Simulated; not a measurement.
## Geometry relaxation, with input and output: InSe (part 2 of 2)

Continued. System: InSe (R3m, 4 atoms in the cell). Method: DFT, PBE, plane waves, PAW, no spin polarisation; cutoff 420 eV, 12×12×12 k-mesh, Gaussian smearing of 0.02 eV. The structure derives from an entry of the Crystallography Open Database. Some settings of this run were made unusual or wrong on purpose.

Geometry of the input (Å; fractional positions):
```
2.0444  1.1803  9.2016
-2.0444  1.1803  9.2016
0.0000  -2.3606  9.2016
In 0.0049  0.0049  0.0049
In 0.1073  0.1073  0.1073
Se 0.6255  0.6255  0.6255
Se 0.8200  0.8200  0.8200
```

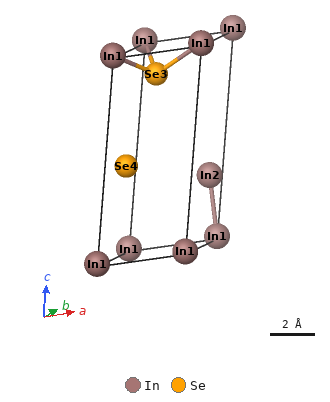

The geometry at step 1 of the log (ball-and-stick view of the reduced cell, seen slightly off an axis; atoms are numbered from 1 in the order of the input).

The program's output, continued:
```
SCF iter   1: F=—  HF=-22135.950965 eV  |F-HF|=—  |Δ(HF+E_count)|=         —  Δρ=7.07e-6  dr2=7.67e-8  ethr=3.83e-7  ⟨swp⟩=3.0  Hψ=41297  notcnv=0
eigensolver tolerance schedule: the retry pair's looser diagonalisation over-reported the residual by 2897.76 of it (diagonalisation noise at 0.56 of the residual, at the tolerance the schedule requests for it); recorded, not acted on — ethr = c·dr2/N_el stays at c = 1.0e-1
preconditioner: auto → Resta (q_TF=auto, 2.375 Å⁻¹)  ε∞=3.1  [insulator: Δε(μ)=0.703 eV  Ē_g=13.779 eV  σ=0.020 eV  W_gap=1.00  n_scr=30 (ndim 1)  ℏωp=19.8 eV  f_vac=0.175  D(μ)=0.00/eV (n_scr^D=0)  ε∞_Penn≈3.1]
SCF iter   2: F=—  HF=-22135.950967 eV  |F-HF|=—  |Δ(HF+E_count)|=   1.67e-6  Δρ=7.23e-6  dr2=7.55e-8  ethr=1.32e-10  ⟨swp⟩=3.1  Hψ=14910  notcnv=0
SCF iter   3: F=—  HF=-22135.950967 eV  |F-HF|=—  |Δ(HF+E_count)|=  2.55e-11  Δρ=7.23e-6  dr2=7.54e-8  ethr=1.30e-10  ⟨swp⟩=1.0  Hψ=6615  notcnv=0
SCF iter   4: F=—  HF=-22135.950967 eV  |F-HF|=—  |Δ(HF+E_count)|=  4.73e-11  Δρ=7.22e-6  dr2=7.52e-8  ethr=1.30e-10  ⟨swp⟩=1.0  Hψ=6615  notcnv=0
SCF iter   5: F=—  HF=-22135.950967 eV  |F-HF|=—  |Δ(HF+E_count)|=  4.73e-11  Δρ=7.21e-6  dr2=7.50e-8  ethr=1.30e-10  ⟨swp⟩=1.0  Hψ=6615  notcnv=0
SCF iter   6: F=—  HF=-22135.950967 eV  |F-HF|=—  |Δ(HF+E_count)|=  5.09e-11  Δρ=7.20e-6  dr2=7.48e-8  ethr=1.29e-10  ⟨swp⟩=1.0  Hψ=6615  notcnv=0
SCF iter   7: F=—  HF=-22135.950967 eV  |F-HF|=—  |Δ(HF+E_count)|=  4.37e-11  Δρ=7.19e-6  dr2=7.46e-8  ethr=1.29e-10  ⟨swp⟩=1.0  Hψ=6615  notcnv=0
SCF iter   8: F=—  HF=-22135.950967 eV  |F-HF|=—  |Δ(HF+E_count)|=  5.09e-11  Δρ=7.18e-6  dr2=7.44e-8  ethr=1.29e-10  ⟨swp⟩=1.0  Hψ=6615  notcnv=0
SCF iter   9: F=—  HF=-22135.950967 eV  |F-HF|=—  |Δ(HF+E_count)|=  4.00e-11  Δρ=7.17e-6  dr2=7.42e-8  ethr=1.28e-10  ⟨swp⟩=1.0  Hψ=6615  notcnv=0
SCF iter  10: F=—  HF=-22135.950967 eV  |F-HF|=—  |Δ(HF+E_count)|=  5.09e-11  Δρ=7.16e-6  dr2=7.40e-8  ethr=1.28e-10  ⟨swp⟩=1.0  Hψ=6615  notcnv=0
SCF iter  11: F=—  HF=-22135.950967 eV  |F-HF|=—  |Δ(HF+E_count)|=  4.00e-11  Δρ=7.15e-6  dr2=7.38e-8  ethr=1.28e-10  ⟨swp⟩=1.0  Hψ=6615  notcnv=0
SCF iter  12: F=—  HF=-22135.950967 eV  |F-HF|=—  |Δ(HF+E_count)|=  5.09e-11  Δρ=7.14e-6  dr2=7.36e-8  ethr=1.27e-10  ⟨swp⟩=1.0  Hψ=6615  notcnv=0
SCF iter  13: F=—  HF=-22135.950967 eV  |F-HF|=—  |Δ(HF+E_count)|=  3.64e-11  Δρ=7.14e-6  dr2=7.34e-8  ethr=1.27e-10  ⟨swp⟩=1.0  Hψ=6615  notcnv=0
SCF iter  14: F=—  HF=-22135.950967 eV  |F-HF|=—  |Δ(HF+E_count)|=  4.37e-11  Δρ=7.13e-6  dr2=7.32e-8  ethr=1.26e-10  ⟨swp⟩=1.0  Hψ=6615  notcnv=0
SCF iter  15: F=—  HF=-22135.950967 eV  |F-HF|=—  |Δ(HF+E_count)|=  5.09e-11  Δρ=7.12e-6  dr2=7.30e-8  ethr=1.26e-10  ⟨swp⟩=1.0  Hψ=6615  notcnv=0
SCF iter  16: F=—  HF=-22135.950967 eV  |F-HF|=—  |Δ(HF+E_count)|=  4.37e-11  Δρ=7.11e-6  dr2=7.28e-8  ethr=1.26e-10  ⟨swp⟩=1.0  Hψ=6615  notcnv=0
SCF iter  17: F=—  HF=-22135.950967 eV  |F-HF|=—  |Δ(HF+E_count)|=  3.64e-11  Δρ=7.10e-6  dr2=7.26e-8  ethr=1.25e-10  ⟨swp⟩=1.0  Hψ=6615  notcnv=0
SCF iter  18: F=—  HF=-22135.950967 eV  |F-HF|=—  |Δ(HF+E_count)|=  5.09e-11  Δρ=7.09e-6  dr2=7.24e-8  ethr=1.25e-10  ⟨swp⟩=1.0  Hψ=6615  notcnv=0
SCF iter  19: F=—  HF=-22135.950967 eV  |F-HF|=—  |Δ(HF+E_count)|=  4.37e-11  Δρ=7.08e-6  dr2=7.22e-8  ethr=1.25e-10  ⟨swp⟩=1.0  Hψ=6615  notcnv=0
SCF iter  20: F=—  HF=-22135.950967 eV  |F-HF|=—  |Δ(HF+E_count)|=  4.00e-11  Δρ=7.07e-6  dr2=7.20e-8  ethr=1.24e-10  ⟨swp⟩=1.0  Hψ=6615  notcnv=0
SCF iter  21: F=—  HF=-22135.950967 eV  |F-HF|=—  |Δ(HF+E_count)|=  4.73e-11  Δρ=7.06e-6  dr2=7.18e-8  ethr=1.24e-10  ⟨swp⟩=1.0  Hψ=6615  notcnv=0
SCF iter  22: F=—  HF=-22135.950967 eV  |F-HF|=—  |Δ(HF+E_count)|=  4.00e-11  Δρ=7.05e-6  dr2=7.16e-8  ethr=1.24e-10  ⟨swp⟩=1.0  Hψ=6615  notcnv=0
SCF iter  23: F=—  HF=-22135.950967 eV  |F-HF|=—  |Δ(HF+E_count)|=  4.00e-11  Δρ=7.04e-6  dr2=7.14e-8  ethr=1.23e-10  ⟨swp⟩=1.0  Hψ=6615  notcnv=0
SCF iter  24: F=—  HF=-22135.950967 eV  |F-HF|=—  |Δ(HF+E_count)|=  4.37e-11  Δρ=7.04e-6  dr2=7.12e-8  ethr=1.23e-10  ⟨swp⟩=1.0  Hψ=6615  notcnv=0
SCF iter  25: F=—  HF=-22135.950967 eV  |F-HF|=—  |Δ(HF+E_count)|=  4.37e-11  Δρ=7.03e-6  dr2=7.10e-8  ethr=1.23e-10  ⟨swp⟩=1.0  Hψ=6615  notcnv=0
SCF iter  26: F=—  HF=-22135.950967 eV  |F-HF|=—  |Δ(HF+E_count)|=  4.00e-11  Δρ=7.02e-6  dr2=7.08e-8  ethr=1.22e-10  ⟨swp⟩=1.0  Hψ=6615  notcnv=0
SCF iter  27: F=—  HF=-22135.950967 eV  |F-HF|=—  |Δ(HF+E_count)|=  4.73e-11  Δρ=7.01e-6  dr2=7.06e-8  ethr=1.22e-10  ⟨swp⟩=1.0  Hψ=6615  notcnv=0
SCF iter  28: F=—  HF=-22135.950967 eV  |F-HF|=—  |Δ(HF+E_count)|=  3.64e-11  Δρ=7.00e-6  dr2=7.04e-8  ethr=1.22e-10  ⟨swp⟩=1.0  Hψ=6615  notcnv=0
SCF iter  29: F=—  HF=-22135.950967 eV  |F-HF|=—  |Δ(HF+E_count)|=  4.73e-11  Δρ=6.99e-6  dr2=7.02e-8  ethr=1.21e-10  ⟨swp⟩=1.0  Hψ=6615  notcnv=0
SCF iter  30: F=—  HF=-22135.950967 eV  |F-HF|=—  |Δ(HF+E_count)|=  4.00e-11  Δρ=6.98e-6  dr2=7.00e-8  ethr=1.21e-10  ⟨swp⟩=1.0  Hψ=6615  notcnv=0
SCF iter  31: F=—  HF=-22135.950967 eV  |F-HF|=—  |Δ(HF+E_count)|=  4.73e-11  Δρ=6.97e-6  dr2=6.98e-8  ethr=1.21e-10  ⟨swp⟩=1.0  Hψ=13986  notcnv=0
Mixer restart at iter 31: flushing history
iteration 31: the SCF's residuals had fallen too slowly under its mixing. It goes on by minimising its free energy, and can end on another state than longer mixing would; under `scf.algorithm: density_mixing` no SCF does so, but by `scf.convergence.dm_fallback`
SCF iter  32: F=—  HF=-22135.950967 eV  |F-HF|=—  |Δ(HF+E_count)|=  3.38e-10  Δρ=4.20e-6  dr2=2.63e-8  ethr=1.20e-10  ⟨swp⟩=1.0  Hψ=34070  notcnv=0
SCF iter  33: F=—  HF=-22135.950967 eV  |F-HF|=—  |Δ(HF+E_count)|=   1.03e-8  Δρ=5.34e-7  dr2=7.63e-10  ethr=4.53e-11  ⟨swp⟩=1.0  Hψ=14590  notcnv=0
SCF iter  34: F=-22135.950967 eV  HF=-22135.950967 eV  |F-HF|=3.64e-12  |Δ(HF+E_count)|=  2.15e-10  Δρ=4.57e-8  dr2=3.08e-12  ethr=1.00e-12  ⟨swp⟩=3.7  Hψ=24138  notcnv=0
SCF iter  35: F=-22135.950967 eV  HF=-22135.950967 eV  |F-HF|=3.64e-12  |Δ(HF+E_count)|=    0.00e0  Δρ=4.57e-8  dr2=3.24e-12  ethr=1.00e-12  ⟨swp⟩=3.3  Hψ=24194  notcnv=0
SCF 2 converged in 35 iterations: F = -22135.950967 eV  dr2 = 3.24e-12
relax step   2: F+E_penalty+E_count = -22135.95096712 eV  Δ(F+E_penalty+E_count) = -2.766e-8 eV  max|allowed force component| = 3.944e-3 eV/Å  Δτ_max = 0.0000 Å  P = -0.001 GPa  Ω = 133.222 Å³  stress off target by 2.68e-2 GPa  SCF on the basis re-selected at this cell (its energy is not comparable with the rows above)  (35 SCF iters)
```

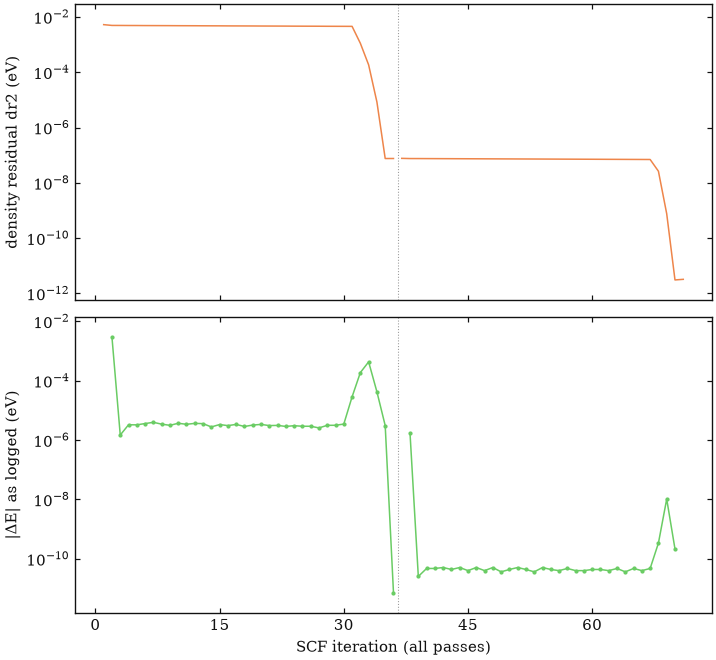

Convergence of the self-consistent field: density residual dr2 and size of the energy change against the SCF iteration. The dotted lines part the SCF passes of the relaxation: geometry steps, rejected trials and re-solves on a re-selected basis. The passes take 36 and 35 iterations.

```
basis re-selected at this cell: Δ(F+E_penalty+E_count) = -2.766e-8 eV, ΔP = -0.000 GPa vs the last step (what re-selecting the basis moved, of the pressure what is left beyond the Pulay correction that the steps carried, after the strain that the cell walked since its last selection, with what the two solves' SCF thresholds leave and, on support functions, any second-order correction that the steps lacked; it is no measure of the basis error at this ecutwfc). This SCF's stress stands 2.68e-2 GPa from its target on what of the cell is left free (relax.cell.stress_tol is 5.00e-2 GPa) and its largest allowed force component is 3.94e-3 eV/Å (relax.f_tol is 1.00e-2 eV/Å): within both
SCF converged after 35 iterations
Free energy (F): -22135.950967 eV
Harris-Foulkes:  -22135.950967 eV  (|F-HF|=3.64e-12)
Internal energy: -22135.950967 eV  (E = F + TS)
E sigma→0 (E₀):  -22135.950967 eV
Fermi energy:    5.787245 eV
--- Per-component energies (eV) ---
  E_band       = -996.821906
  E_kinetic    = 720.542482
  E_local      = -8642.309739  (includes V_loc(G=0)·N_el)
  E_nonlocal   = -457.007410
  E_hartree    = 3972.210791
  E_xc         = -637.658519
  E_vxc        = -393.018110  (∫ρ·V_xc dr)
  E_paw        = -12132.813721  (= ΣΔE_a)
  E_vpaw       = -169.449517  (= ΣTr[D̂ρ^β])
  E_aug_tail   = -0.001159  (compensation charges beyond the density's cutoff)
  E_ewald      = -4958.913691
  E_smearing   = -0.000000  (= −TS)
  E_closure    = -0.000000  (closes the sum)
  Σ components = -22135.950967   (vs F -22135.950967, Δ=0.00e0)
--- Forces (eV/Å), atoms counted from 1 ---
  atom   1  In     0.00000000    -0.00000000    -0.00349494
  atom   2  In     0.00000000     0.00000000     0.00315291
  atom   3  Se     0.00000000     0.00000000     0.00394434
  atom   4  Se     0.00000000    -0.00000000    -0.00360194
  max |Σ_I F_I| component: 3.63e-7 eV/Å
--- Stress (GPa, compression-positive) ---
       -0.014302       0.000000       0.000000
        0.000000      -0.014302       0.000000
        0.000000       0.000000       0.026822
  P = ⅓ Tr σ = -0.0006 GPa (-0.006 kbar)
--- Band table (eV; the first three rows and the last of 189) ---
  k-point 0: bands = ["-41.6492", "-41.6492", "-41.6484", "-41.6484", "-41.6152", "-41.6152", "-41.6146", "-41.6146", "-41.6029", "-41.6023", "-8.9875", "-8.8158", "-8.8158", "-8.7404", "-8.7404", "-8.7325", "-8.7325", "-8.5699", "-8.5699", "-8.5360", "-7.4401", "-7.2593", "-0.2567", "2.2276", "4.4766", "4.4766", "4.5104", "4.5104", "4.6014", "6.8692", "7.6562", "9.9364", "9.9364", "11.1515", "11.1515"]
  k-point 1: bands = ["-41.6492", "-41.6492", "-41.6484", "-41.6484", "-41.6152", "-41.6152", "-41.6146", "-41.6146", "-41.6029", "-41.6023", "-8.9871", "-8.8360", "-8.8148", "-8.7630", "-8.7361", "-8.7341", "-8.7296", "-8.5863", "-8.5705", "-8.5137", "-7.3758", "-7.2005", "-0.2215", "2.1620", "3.9962", "4.2330", "4.3952", "4.4381", "4.7611", "7.1414", "8.0173", "9.5388", "10.0075", "10.8678", "11.2982"]
  k-point 2: bands = ["-41.6492", "-41.6492", "-41.6484", "-41.6484", "-41.6152", "-41.6152", "-41.6146", "-41.6146", "-41.6028", "-41.6023", "-8.9890", "-8.8821", "-8.8183", "-8.8129", "-8.7384", "-8.7245", "-8.7207", "-8.6025", "-8.5719", "-8.4831", "-7.2004", "-7.0393", "-0.1389", "1.9099", "3.2573", "3.7963", "4.1900", "4.2501", "4.8524", "7.5476", "8.3381", "9.2390", "10.1570", "10.3370", "11.6399"]
  k-point 188: bands = ["-41.6492", "-41.6492", "-41.6484", "-41.6484", "-41.6152", "-41.6152", "-41.6146", "-41.6146", "-41.6029", "-41.6023", "-8.9875", "-8.8158", "-8.8158", "-8.7404", "-8.7404", "-8.7326", "-8.7326", "-8.5699", "-8.5699", "-8.5370", "-7.3804", "-7.3218", "-0.1411", "1.8634", "4.4388", "4.4388", "4.5499", "4.5499", "5.4356", "6.1389", "7.7118", "9.9120", "9.9120", "11.1910", "11.1910"]
--- Relaxed structure (1 steps of the walk, 1 accepted, 1 SCFs on fresh bases) ---
  F+E_penalty+E_count = -22135.95096712 eV   max|allowed force component| = 3.944e-3 eV/Å   (the final SCF, on the basis selected at the relaxed cell)
  cell:  # Å, volume = 133.2221 Å³
    - [2.044377809522988, 1.1803220786700612, 9.20160079729786]
    - [-2.044377809522988, 1.1803220786700612, 9.20160079729786]
    - [0.0, -2.360644157290122, 9.201600797304275]
  atoms:
    - { symbol: In, position: [0.004916260000000001, 0.004916260000000001, 0.004916260000000001] }
    - { symbol: In, position: [0.10726572050000001, 0.10726572050000001, 0.10726572050000002] }
    - { symbol: Se, position: [0.6254901463000001, 0.6254901463000001, 0.6254901463000001] }
    - { symbol: Se, position: [0.8200278733, 0.8200278733, 0.8200278733] }
```

Trajectory as extended XYZ (Å, eV, eV/Å), 2 frames, from step=1 to step=2:
```
4
Lattice="2.0444 1.1803 9.2016 -2.0444 1.1803 9.2016 0.0000 -2.3606 9.2016" Properties=species:S:1:pos:R:3:forces:R:3 step=1 energy=-22135.95097 pressure_GPa=-0.00
In    0.0000    0.0000    0.1357    0.0000   0.0000  -0.0034
In    0.0000    0.0000    2.9610    0.0000   0.0000   0.0030
Se    0.0000    0.0000   17.2665    0.0000   0.0000   0.0039
Se    0.0000    0.0000   22.6367    0.0000   0.0000  -0.0035
4
Lattice="2.0444 1.1803 9.2016 -2.0444 1.1803 9.2016 0.0000 -2.3606 9.2016" Properties=species:S:1:pos:R:3:forces:R:3 step=2 energy=-22135.95097 pressure_GPa=-0.00
In    0.0000    0.0000    0.1357    0.0000   0.0000  -0.0035
In    0.0000    0.0000    2.9610    0.0000   0.0000   0.0032
Se    0.0000    0.0000   17.2665    0.0000   0.0000   0.0039
Se    0.0000    0.0000   22.6367    0.0000   0.0000  -0.0036
```

Run time: the run behind this (4 atoms in its input) took 5.4 min of wall time on one thread of Intel Xeon 6975P-C (Granite Rapids), with a peak memory of 1.9 GiB. The command was `dft run input.yaml --threads 1 --pin off --max-ram 2560MiB --backend cpu --events-out ev --progress --plain --runs-dir out`. The host was shared with other jobs. The program was a development build.
